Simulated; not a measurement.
Cell and atoms:

```cif
data_structure
_symmetry_space_group_name_H-M 'P 63/m m c'
_symmetry_Int_Tables_number 194
_cell_length_a 3.3353
_cell_length_b 3.3353
_cell_length_c 5.3300
_cell_angle_alpha 90.000
_cell_angle_beta 90.000
_cell_angle_gamma 120.000
_cell_volume 51.35
loop_
_atom_site_label
_atom_site_type_symbol
_atom_site_symmetry_multiplicity
_atom_site_Wyckoff_symbol
_atom_site_fract_x
_atom_site_fract_y
_atom_site_fract_z
_atom_site_occupancy
Sb1 Sb 2 c 0.33333 0.66667 0.25000 1
```

> What crystal do these data define?

The element is antimony. The structure has P6_3/mmc (No. 194) symmetry and a primitive hexagonal lattice. It belongs to the family called hexagonal close-packed (Mg type). The cell holds two atoms.

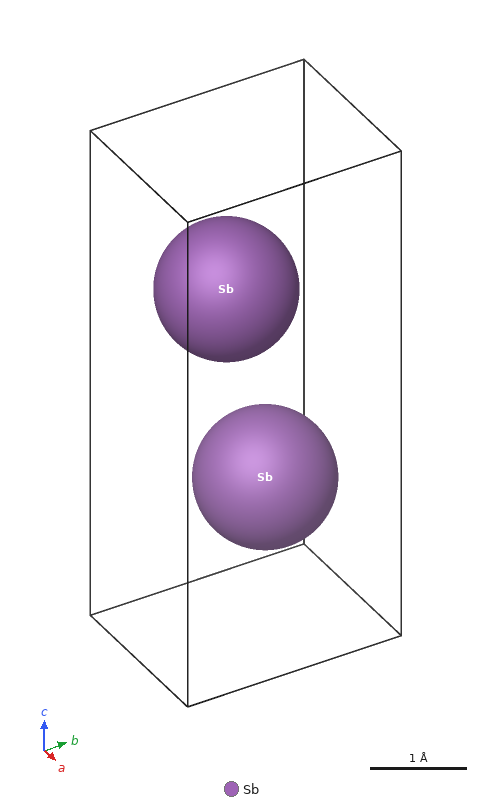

An orthographic spheres-only view of the structure, slightly off an axis. The conventional unit cell is drawn as a box. Colours: antimony purple.

Starting structure: a structure as deposited in the Crystallography Open Database. The cell was then strained or its atoms displaced on purpose. It went into a calculation with the program.

At this level of theory the cell isn't at rest (compressed, at 5 GPa), so its distances can differ from those at equilibrium, the more so the softer the solid.

Cost: the run behind this (2 atoms in its input) took 9.8 s of wall time on one thread of Intel Xeon 6975P-C (Granite Rapids), with a peak memory of 0.41 GiB. Command: `dft run input.yaml --threads 1 --pin off --max-ram 3072MiB --backend cpu --events-out ev --progress --plain --runs-dir out`. The host was shared, so the time is rough. The program was a development build.
